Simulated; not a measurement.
# CoO (R-3m): notebook, part 2 of 2

Earlier steps stand in the parts before.

## Step 4: Relaxation of cell and atoms, LDA, collinear spin, ferromagnetic start

The input, input.yaml:

```yaml
crystal:
  lattice:
    - [1.5054695445, 0.8691832468, 2.4399269062]
    - [-1.5054695445, 0.8691832468, 2.4399269062]
    - [0.0, -1.7383664936, 2.4399269062]
  atoms:
    - { symbol: Co, position: [0.0, 0.0, 0.0], spin: 2.0 }
    - { symbol: O, position: [0.5, 0.5, 0.5] }
hamiltonian:
  xc: lda
  pseudopotentials: { kind: paw }
magnetization:
  spin_polarized: true
kpoints:
  mp_grid: { grid: [11, 11, 11] }
scf:
  occupations: { method: fermi_dirac, width: 0.05 }
output:
  forces: true
  stress: true
  eigenvalues: true
relax:
  f_tol: 0.01
  max_steps: 40
  cell: { stress_tol: 0.05 }
```

Potentials or basis: built-in PAW.

On the command line:

```bash
$ dft run input.yaml --threads 2 --pin off --max-ram 5632MiB --backend cpu --events-out ev --progress --plain --runs-dir out
```

Log:

```text
Warning: RAYON_NUM_THREADS=2 ignored (pool sized by the plan → 2); use --threads N
Engine: dft, aarch64-unknown-linux-gnu
Pseudopotentials: kind: paw
Pseudopotential: Co, paw, valence charge 17, recommended cutoff 420 eV (normal), Co.paw
Pseudopotential: O, paw, valence charge 6, recommended cutoff 420 eV (normal), O.paw
Functional definition: SPW92
  exchange = slater_x
  correlation = pw_c
Crystal: 2 atoms, lattice volume = 19.156 Å³
Basis set: ecut = 420 eV, 339 PW (Γ)
Bands: 17, of which v1, the nominal top of the filled ones, is band 12 counted from 1 (11 counted from 0)
Symmetry: 12 space group operations
Space group: R-3m (ITA 166), of the structure as read, at distance tolerance 2.7e-5 Å
Magnetic group: BNS 166.97 (UNI 1327), of the structure as read, at distance tolerance 2.7e-5 Å
k-points: 146 of 1331
Non-local potential: Co, projectors of the file, l = 0: 3, l = 1: 2, l = 2: 3, l = 3: 1
Non-local potential: O, projectors of the file, l = 0: 2, l = 1: 2, l = 2: 1
PAW form: soft (Blöchl's): semilocal exchange-correlation on the pseudo side does not see the compensation charge
PAW frozen core: Co, regenerated for the run's functional, and the local potential with it (the file was generated under x = pbe(κ = 0.804, μ = 0.2195149727645171), c = pbe(β = 0.06672455060314922))
PAW frozen core: O, regenerated for the run's functional, and the local potential with it (the file was generated under x = pbe(κ = 0.804, μ = 0.2195149727645171), c = pbe(β = 0.06672455060314922))
PAW one-centre angular grid: Co, 590 points (default); XC on 64 Gauss nodes
PAW one-centre angular grid: O, 110 points (default); XC on 64 Gauss nodes
[... 237 lines left out ...]
  E_kinetic    = 622.804118
  E_local      = -3224.854548  (includes V_loc(G=0)·N_el)
  E_nonlocal   = 520.533964
  E_hartree    = 1328.295823
  E_xc         = -227.723927
  E_vxc        = -294.726985  (∫ρ·V_xc dr)
  E_paw        = -1603.044466  (= ΣΔE_a)
  E_vpaw       = -530.625808  (= ΣTr[D̂ρ^β])
  E_aug_tail   = 0.002537  (compensation charges beyond the density's cutoff)
  E_ewald      = -3032.968449
  E_core_change = 0.515172  (= ΣΔE_core)
  E_smearing   = -0.025454  (= −TS)
  E_closure    = -0.000000  (closes the sum)
  Σ components = -5616.465231   (vs F -5616.465231, Δ=0.00e0)
--- Forces (eV/Å), atoms counted from 1 ---
  atom   1  Co     0.00000000    -0.00000000     0.00000000
  atom   2  O     -0.00000000     0.00000000     0.00000000
  max |Σ_I F_I| component: 8.41e-30 eV/Å
--- Stress (GPa, compression-positive) ---
       -0.001093      -0.000000      -0.000000
       -0.000000      -0.001093       0.000000
       -0.000000       0.000000      -0.009180
  P = ⅓ Tr σ = -0.0038 GPa (-0.038 kbar)
--- Band table (eV; the first three rows and the last of 292) ---
  k-point 0 ↑: bands = ["-79.2097", "-42.9059", "-42.9059", "-42.8100", "-5.0552", "12.2550", "12.2550", "12.9783", "13.0970", "13.0970", "13.6162", "13.6162", "13.7780", "18.1915", "33.3311", "34.4606", "34.4606"]
  k-point 1 ↑: bands = ["-79.2091", "-42.9104", "-42.9061", "-42.8122", "-4.9485", "11.4764", "11.6589", "12.2940", "13.2979", "13.4095", "13.8690", "14.1364", "14.3004", "18.7039", "31.7604", "34.2741", "35.6247"]
  k-point 2 ↑: bands = ["-79.2074", "-42.9232", "-42.9066", "-42.8175", "-4.6489", "10.0790", "10.8370", "11.5028", "13.5014", "13.8017", "14.0246", "15.0987", "15.1805", "19.8403", "29.6906", "33.4916", "35.8874"]
  k-point 145 ↓: bands = ["-76.9571", "-40.7715", "-40.7429", "-40.7405", "-2.6246", "7.6954", "9.8128", "9.8728", "16.3269", "16.3867", "16.7346", "18.6787", "19.0268", "21.8758", "28.5085", "29.2854", "29.6150"]
--- Relaxed structure (13 steps of the walk, 13 accepted, 3 SCFs on fresh bases) ---
  F+E_penalty+E_count = -5616.46523070 eV   max|allowed force component| = 4.207e-30 eV/Å   (the final SCF, on the basis selected at the relaxed cell)
  cell:  # Å, volume = 16.8016 Å³
    - [1.495062893706081, 0.8631749641366268, 2.169907536707527]
    - [-1.495062893706081, 0.8631749641366268, 2.169907536707527]
    - [-1.0616896779985083e-17, -1.7263499282732535, 2.169907536707527]
  atoms:
    - { symbol: Co, position: [4.864447585008319e-34, 1.4381239089462451e-34, 2.413048804030134e-34] }
    - { symbol: O, position: [0.5, 0.5, 0.5] }
```

Run time: 69 s. Hardware: 2 threads of Arm Neoverse V1, shared host; peak memory 0.4 GiB.

Results:

```yaml
Free_energy: -5616.4652 eV
Relaxed_volume: 8.40 Å³/atom
Relaxed_cell: a = 2.773 Å, b = 2.773 Å, c = 2.773 Å, α = 65.26°, β = 65.26°, γ = 65.26°
Space_group_after_relaxing_to_0.05_Å: R-3m (No. 166)
Energy_gained_by_relaxing: 76.7 meV/atom
Ionic_steps: 16
Pressure_after_relaxing: 0.0 GPa
Band_gap_on_the_k_mesh: none (metal or under the smearing width)
Net_moment: 2.18 μB per cell
Absolute_moment: 2.19 μB per cell
Site_moments: Co +1.87; O +0.20 μB
```

The path:
```
step  energy change (eV)  largest force (eV/Å)  volume (Å³)
   1              0.0000                0.0000        19.16
   2             -0.0914                0.0000        18.19
   3             -0.1473                0.0000        16.82
   4             -0.1476                0.0000        17.04
   5             -0.1484                0.0000        17.03
   6             -0.1548                0.0000        16.94
   7             -0.1562                0.0000        16.99
   8             -0.1586                0.0000        16.95
   9             -0.1602                0.0000        16.87
  10             -0.1601                0.0000        16.87
  11             -0.1532                0.0000        16.87
  12             -0.1539                0.0000        16.80
  13             -0.1539                0.0000        16.81
  14             -0.1535                0.0000        16.81
  15             -0.1535                0.0000        16.80
  16             -0.1535                0.0000        16.80
```

Final structure:
```
Co O
1.0
     1.49506    0.86317    2.16991
    -1.49506    0.86317    2.16991
     0.00000   -1.72635    2.16991
Co O
1 1
Direct
  0.00000 0.00000 0.00000
  0.50000 0.50000 0.50000
```

Levels at points of the mesh, in eV from the Fermi level:
Spin up:
```csv
k point,band 10,band 11,band 12,band 13,band 14,band 15,band 16,band 17
"(0.00, 0.00, 0.00)",-3.33,-2.81,-2.81,-2.65,1.77,16.91,18.04,18.04
```
Spin down:
```
           k point  band 8  band 9  band 10  band 11  band 12  band 13
(0.00, 0.00, 0.00)   -3.03   -1.76    -1.76    -1.11    -0.69    -0.69
```

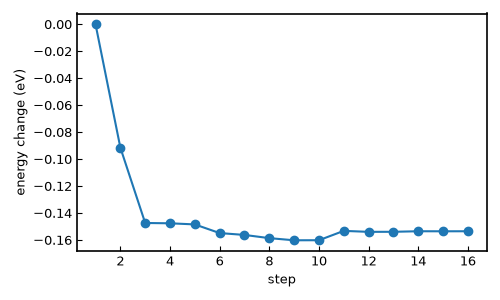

Energy along the run.

Caveat: the plane-wave basis is chosen anew once the cell has moved, so the energies of steps on either side of that aren't comparable; the pressure holds a Pulay correction of +1.1 GPa for the finite cutoff; a cell with one magnetic atom can't hold antiferromagnetic order, which such compounds often take; semilocal functionals often make such compounds metallic where correlation or magnetic order opens a gap, which also shifts bond lengths; the PAW data sets come from PBE, with cores solved anew for the run's functional, which leaves a small shift of forces and pressure.

## Step 5: Overview

| task | level | cell | smearing | gap on the mesh (eV) | pressure (GPa) | moment (μB) | relaxed volume (Å³/atom) |
| --- | --- | --- | --- | --- | --- | --- | --- |
| single point | PBE | as given | gaussian 0.011 eV | none | 0.2 | 2.95 | - |
| relaxation of cell and atoms | PBE | relaxed | fermi-dirac 0.05 eV | none | 0.0 | 2.89 | 9.52 |
| relaxation of cell and atoms | LDA | relaxed | fermi-dirac 0.05 eV | none | 0.0 | 2.18 | 8.40 |

Alike in all rows: potentials or basis built-in PAW; spin collinear, ferromagnetic start; k mesh 11 × 11 × 11; cutoff (eV) 420.

Caveats: a cell with one magnetic atom can't hold antiferromagnetic order, which such compounds often take; semilocal functionals often make such compounds metallic where correlation or magnetic order opens a gap, which also shifts bond lengths; the plane-wave basis is chosen anew once the cell has moved, so the energies of steps on either side of that aren't comparable (some runs); the PAW data sets come from PBE, with cores solved anew for the run's functional, which leaves a small shift of forces and pressure (some runs).

Absolute energies hang on the potentials; compare differences alone.
